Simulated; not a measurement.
**Cr₂O₃: single-point calculation (part 4 of 4)**

Continued. System: Cr₂O₃ (slab, 35 atoms in the cell). Method: DFT PBE+U, scalar-relativistic, plane waves, PAW, Ueff = 3.7 eV on Cr d, spin-polarised; cutoff 420 eV, 6×6×1 k-mesh, Gaussian smearing of 0.05 eV, collinear spins. The structure derives from an entry of the Crystallography Open Database.

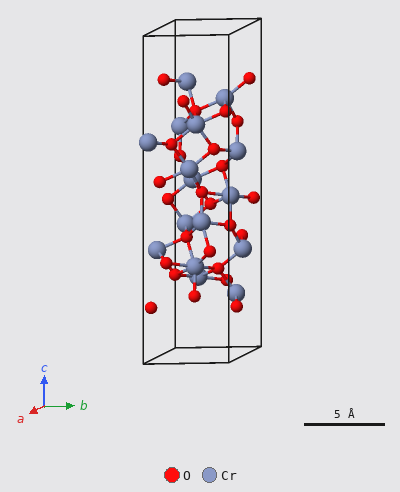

Figure 1. The input geometry (ball-and-stick view of the cell of the calculation, with the vacuum cut short, seen slightly off an axis). An atom can appear more than once, as a periodic image.

What the program printed, continued:
```
  k-point 2 ↑: bands = ["-70.2171", "-70.2170", "-70.1895", "-70.1845", "-70.1836", "-70.1759", "-70.1682", "-70.1650", "-69.9867", "-69.9867", "-69.9734", "-69.9734", "-69.6996", "-69.6995", "-41.5859", "-41.5776", "-41.5762", "-41.5734", "-41.5692", "-41.5612", "-41.5604", "-41.5557", "-41.5532", "-41.5475", "-41.5394", "-41.5361", "-41.5317", "-41.5078", "-41.4985", "-41.4808", "-41.4794", "-41.4761", "-41.4743", "-41.4647", "-41.4567", "-41.4500", "-41.4499", "-41.4473", "-41.4420", "-41.4400",
      "-41.3397", "-41.3396", "-41.3193", "-41.3192", "-41.2756", "-41.2755", "-41.2503", "-41.2503", "-41.2184", "-41.2184", "-41.1402", "-41.1401", "-41.0535", "-41.0534", "-40.9244", "-40.9243", "-15.9877", "-15.7928", "-15.5466", "-15.3497", "-15.2032", "-15.0714", "-15.0114", "-14.9165", "-14.8460", "-14.8096", "-14.7848", "-14.7733", "-14.7638", "-14.7610", "-14.7514", "-14.7469", "-14.7268", "-13.5221", "-13.5220", "-12.8893", "-12.8892", "-4.1657", "-4.0271", "-3.8435",
      "-3.8102", "-3.6281", "-3.5550", "-3.4881", "-3.4713", "-3.2953", "-3.2006", "-3.1201", "-3.0803", "-2.9870", "-2.9265", "-2.8711", "-2.7782", "-2.7357", "-2.6430", "-2.5633", "-2.4883", "-2.4292", "-2.4012", "-2.2922", "-2.1495", "-2.1138", "-2.0099", "-1.9031", "-1.8192", "-1.7279", "-1.6708", "-1.6466", "-1.5304", "-1.4897", "-1.4310", "-1.3990", "-1.3270", "-1.2260", "-1.0749", "-0.8256", "-0.7577", "-0.7109", "-0.6526", "-0.6076",
      "-0.4840", "-0.4381", "-0.4109", "-0.3880", "-0.3140", "-0.2347", "-0.1990", "-0.1402", "-0.0791", "-0.0128", "0.0217", "0.0346", "0.1005", "0.1457", "0.1945", "0.2302", "0.2332", "0.2970", "0.3673", "0.4302", "0.4740", "0.4832", "0.5405", "0.5944", "0.6391", "0.6609", "0.6954", "0.7527", "0.7601", "0.8697", "0.9032", "0.9399", "0.9721", "1.0147", "1.0614", "1.1115", "1.1344", "1.2160", "1.2365", "1.3449",
      "1.4220", "1.4362", "1.5393", "1.5663", "1.6345", "1.6635", "1.6830", "1.7357", "1.7651", "1.8257", "1.9011", "1.9648", "1.9802", "2.0168", "2.0423", "2.0921", "2.2040", "2.2295", "2.6246", "2.6267", "2.7819", "2.7824", "3.7884", "3.7885", "4.1938", "4.2021", "4.7857", "4.9453", "4.9772", "5.0761", "5.1037", "5.1356", "5.2613", "5.2893", "5.3394", "5.4573", "5.5159", "5.6395", "5.7448", "5.8048",
      "5.8472", "5.9259", "5.9577", "6.0654", "6.1360", "6.1942", "6.2479", "6.3201", "6.3838", "6.4827", "7.4296", "7.4355", "8.9502", "9.0443", "9.0776", "9.2968", "9.4495"]
  k-point 19 ↓: bands = ["-67.0625", "-67.0624", "-67.0413", "-67.0362", "-67.0334", "-67.0254", "-67.0202", "-67.0201", "-66.8507", "-66.8506", "-66.7419", "-66.7419", "-66.1732", "-66.1729", "-38.5152", "-38.5096", "-38.5044", "-38.4976", "-38.4959", "-38.4929", "-38.4896", "-38.4766", "-38.4748", "-38.4694", "-38.4612", "-38.4489", "-38.4478", "-38.4207", "-38.4181", "-38.4108", "-38.4078", "-38.3984", "-38.3936", "-38.3827", "-38.3751", "-38.3559", "-38.3509", "-38.3490", "-38.2893", "-38.2857",
      "-38.2524", "-38.2513", "-38.2008", "-38.2005", "-38.1851", "-38.1843", "-38.1227", "-38.1195", "-38.1002", "-38.0992", "-37.9161", "-37.9116", "-37.5457", "-37.5442", "-37.2766", "-37.2766", "-15.6571", "-15.6391", "-15.5580", "-15.4447", "-15.2846", "-15.1543", "-15.0774", "-15.0117", "-14.9389", "-14.9031", "-14.8745", "-14.8424", "-14.8269", "-14.8133", "-14.7826", "-14.7675", "-14.7538", "-13.7452", "-13.6976", "-13.5497", "-13.5166", "-2.8684", "-2.8490", "-2.8338",
      "-2.7806", "-2.6999", "-2.6379", "-2.5075", "-2.4172", "-2.2457", "-2.1203", "-2.0301", "-1.9046", "-1.8483", "-1.7717", "-1.7223", "-1.6589", "-1.6216", "-1.5564", "-1.4732", "-1.4352", "-1.3993", "-1.3436", "-1.2669", "-1.1841", "-1.0885", "-1.0456", "-0.9456", "-0.9314", "-0.8751", "-0.8142", "-0.7629", "-0.6926", "-0.5646", "-0.5167", "-0.4083", "-0.3765", "-0.2977", "-0.2252", "-0.2043", "-0.0432", "0.0144", "0.0636", "0.0805",
      "0.1229", "0.1787", "0.2455", "0.2724", "0.3293", "0.3668", "0.4090", "0.4627", "0.5614", "0.6564", "0.7620", "0.8512", "0.8831", "0.9116", "1.1891", "1.2789", "1.3102", "1.4329", "1.7877", "1.8517", "5.6571", "5.7751", "5.8919", "5.9351", "5.9717", "6.0436", "6.0933", "6.2094", "6.2689", "6.3267", "6.4165", "6.5547", "6.5657", "6.5869", "6.6339", "6.6773", "6.7261", "6.7407", "6.7718", "6.8508",
      "6.8702", "6.9528", "6.9545", "6.9781", "7.0251", "7.0332", "7.1069", "7.1318", "7.1711", "7.2013", "7.2173", "7.2253", "7.2473", "7.2769", "7.2783", "7.3146", "7.3206", "7.3430", "7.3994", "7.4263", "7.4421", "7.4749", "7.4953", "7.5113", "7.5275", "7.5640", "7.5923", "7.6235", "7.6686", "7.6863", "7.7425", "7.7693", "7.7716", "7.8098", "7.8300", "7.8631", "7.9104", "7.9398", "7.9501", "7.9864",
      "8.0372", "8.0628", "8.1021", "8.1929", "8.1959", "8.2098", "8.2798", "8.3105", "8.4267", "8.5129", "9.1779", "9.2829", "9.3555", "9.6670", "10.3027", "10.4564", "10.7615"]
Occupation matrices written to [file]
--- Löwdin populations: 35 sites ---
  site symbol       q [e]    m [muB]
     0      O      6.7196    -0.5000
     1     Cr     12.7279     3.5579
     2      O      6.7961    -0.1455
     3     Cr     12.6969     3.1760
     4      O      6.8051    -0.0957
     5      O      6.7823    -0.1271
     6     Cr     12.6813     3.0271
     7      O      6.7699    -0.1118
     8     Cr     12.6806     3.0582
     9      O      6.7922    -0.0742
    10      O      6.8008    -0.0638
    11     Cr     12.6863     3.0536
    12      O      6.7968    -0.0663
    13     Cr     12.6854     3.0526
    14      O      6.7961    -0.0660
    15      O      6.7956    -0.0671
    16     Cr     12.6849     3.0531
    17      O      6.7960    -0.0663
    18     Cr     12.6849     3.0531
    19      O      6.7956    -0.0671
    20      O      6.7961    -0.0660
    21     Cr     12.6854     3.0526
    22      O      6.7968    -0.0663
    23     Cr     12.6863     3.0536
    24      O      6.8008    -0.0638
    25      O      6.7922    -0.0742
    26     Cr     12.6806     3.0582
    27      O      6.7699    -0.1118
    28     Cr     12.6813     3.0271
    29      O      6.7823    -0.1271
    30      O      6.8051    -0.0957
    31     Cr     12.6969     3.1760
    32      O      6.7961    -0.1455
    33     Cr     12.7279     3.5579
    34      O      6.7196    -0.5000
  spilling = 0.005616 (of n_electrons = 322.000000)
```

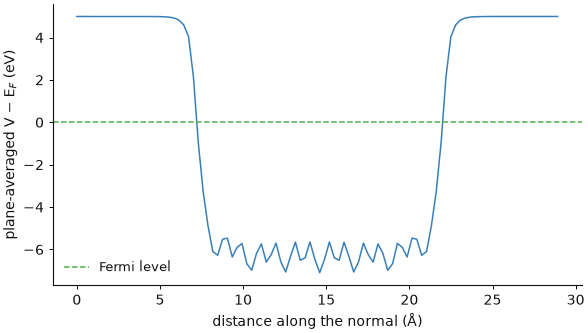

Figure 2. Plane average of the electrostatic potential energy of an electron across the cell, from the Fermi level. The vacuum level lies 4.99 eV above the Fermi level.

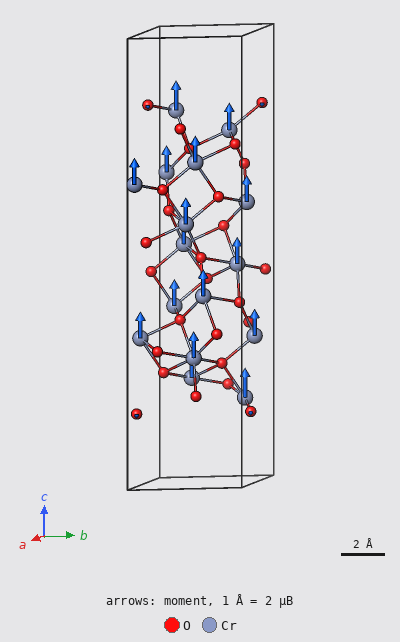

Figure 3. Magnetic moments of the sites as blue arrows (ball-and-stick view of the cell of the calculation, with the vacuum cut short, seen slightly off an axis); small moments hardly show. The run is collinear, so the axis drawn is arbitrary. Site moments: Cr2, Cr34 (2.83 μB); Cr4, Cr32 (2.60 μB); Cr9, Cr12, Cr14, Cr17, Cr19, Cr22 and 2 more (2.54 μB); Cr7, Cr29 (2.52 μB); O1, O35 (−0.43 μB); O3, O33 (−0.14 μB); O6, O30 (−0.12 μB), among others. They are counted near the atoms and needn't add up to the moment of the cell. Atoms are counted from 1 in the order of the input.

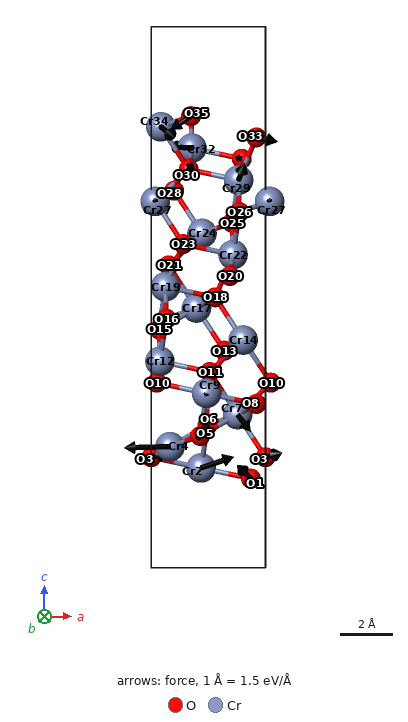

Figure 4. Forces on the atoms as black arrows (ball-and-stick view of the cell of the calculation, with the vacuum cut short, along the b axis; atoms are numbered from 1 in the order of the input); the smallest are left out. The largest act on Cr4, Cr32 (2.78 eV/Å); Cr2, Cr34 (2.09 eV/Å); O1, O35 (1.47 eV/Å); O3, O33 (1.35 eV/Å), among others. The geometry is not a stationary point of this energy.

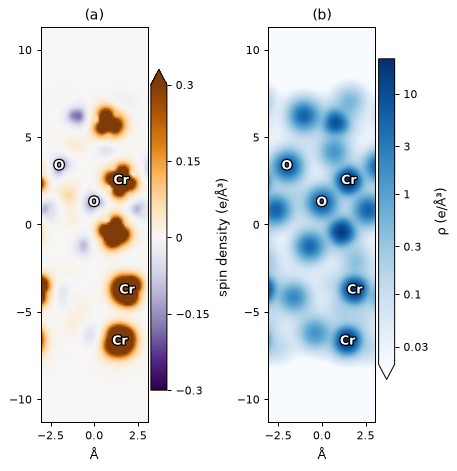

Figure 5. (a) spin density (up minus down); (b) valence charge density (pseudo) on the (11̄0) plane of the calculation cell, a cut from vacuum to vacuum. Atoms in the plane: Cr and O. Cr–O (2.00 Å): ρ is about 0.59 e/Å³ halfway. The density dies away to nearly zero in the vacuum. The cell of the calculation (35 atoms) carries 42.0 μB net. The fields are those of the smooth PAW valence density.

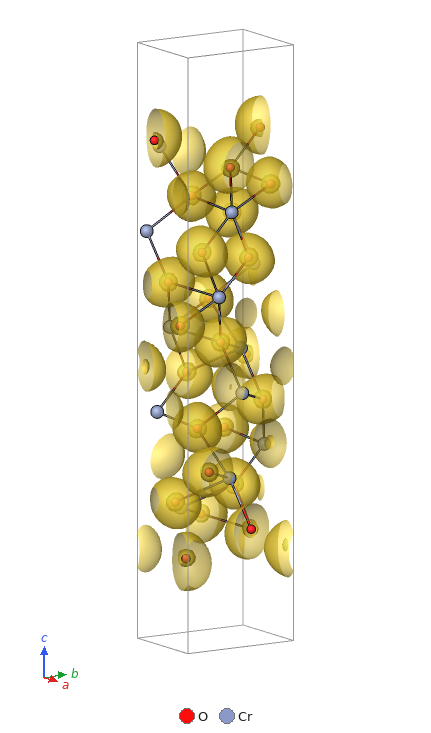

Figure 6. Isosurface of the electron localisation function at 0.65 (yellow), seen slightly off an axis. Core shells and regions of very low density are left out. Sticks mark near contacts. Along the contacts the grid gives the following. Cr–O (2.00 Å): the ELF is about 0.20 at the midpoint. Cr–O (2.04 Å): the ELF is about 0.20 at the midpoint.

Time and hardware: a run of the PBE+U single point behind this (35 atoms in its input) took 11 min on 4 threads of Intel Xeon Platinum 8488C (Sapphire Rapids), with a peak memory of 6.8 GiB. Launch command: `dft run input.yaml --threads 4 --pin off --max-ram 10240MiB --backend cpu --events-out ev --progress --plain --runs-dir out`. The host was shared, and the program was a development build.
